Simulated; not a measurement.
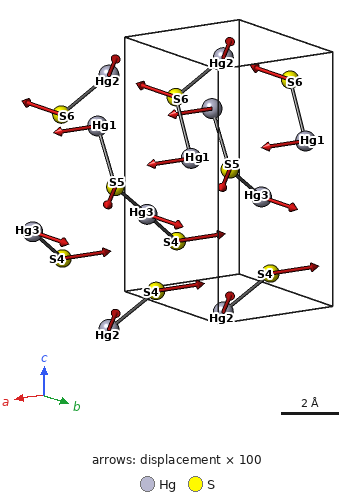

A relaxation of solid HgS (set up in P3_221). The starting structure is drawn; red arrows show the displacements (the part carried along by the change of the cell is left out), magnified 100 times.

A ball-and-stick model of the cell of the calculation, repeated 2 × 1 × 1 with one cell outlined, seen from a free direction.

Case: biaxial strain in the a-b plane of -3.0 %; c and atoms relaxed.

Method: DFT PBE, scalar-relativistic, plane waves, PAW.

Input file:
```yaml
crystal:
  lattice:
    - [4.3321432808, 0.0, 0.0]
    - [-2.1660716404, 3.751746134, 0.0]
    - [0.0, 0.0, 9.9361788405]
  atoms:
    - { symbol: Hg, position: [0.2378516916, 0.0, 0.6666666667] }
    - { symbol: Hg, position: [0.7621483084, 0.7621483084, 0.0] }
    - { symbol: Hg, position: [0.0, 0.2378516916, 0.3333333333] }
    - { symbol: S, position: [0.5447953704, 0.0, 0.1666666667] }
    - { symbol: S, position: [0.4552046296, 0.4552046296, 0.5] }
    - { symbol: S, position: [0.0, 0.5447953704, 0.8333333333] }
basis:
  ecutwfc: 420
kpoints:
  mp_grid: { grid: [6, 6, 4] }
hamiltonian:
  xc: pbe
scf:
  occupations: { method: gaussian, width: 0.02 }
output:
  forces: true
  stress: true
  eigenvalues: true
  write_density: true
  write_potential: true
  elf: true
  volumetric_format: npy
relax:
  adjacent_minimum: "off"
  f_tol: 0.008
  max_steps: 40
  cell: { stress_tol: 0.015, fix: [a, b, gamma] }
```

Command:
```bash
dft run input.yaml --threads 1 --pin off --max-ram 2560MiB --backend cpu --events-out ev --progress --plain --runs-dir out
```

Question: What happened in the run?

Answer: The largest moves relative to the cell, 0.019 Å, are those of S4, S5 and S6. S6 goes along −b. By element the largest moves are S 0.019 Å, Hg 0.017 Å. Cell: a = b unchanged at 4.332 Å, c 9.936 → 9.846 Å (−0.9 %). Volume −0.9 %. The space group stays P3_221 (No. 154). Over 4 accepted moves (5 points after the start) the energy falls by 0.2 meV per atom. Largest force component: 0.019 eV/Å at the start, 0.0022 eV/Å at the end. Pressure: 0.26 GPa at the start and 0.37 GPa at the end. At 1 point the geometry stayed and the basis and grid were re-selected for the new cell (energy shift of less than 0.05 meV per atom at most each time).

Timing: the PBE cell relaxation behind this (6 atoms in its input) took 42 s on one thread of Intel Xeon 6975P-C (Granite Rapids), with a peak memory of 0.48 GiB. The host was shared, and the program was a development build.
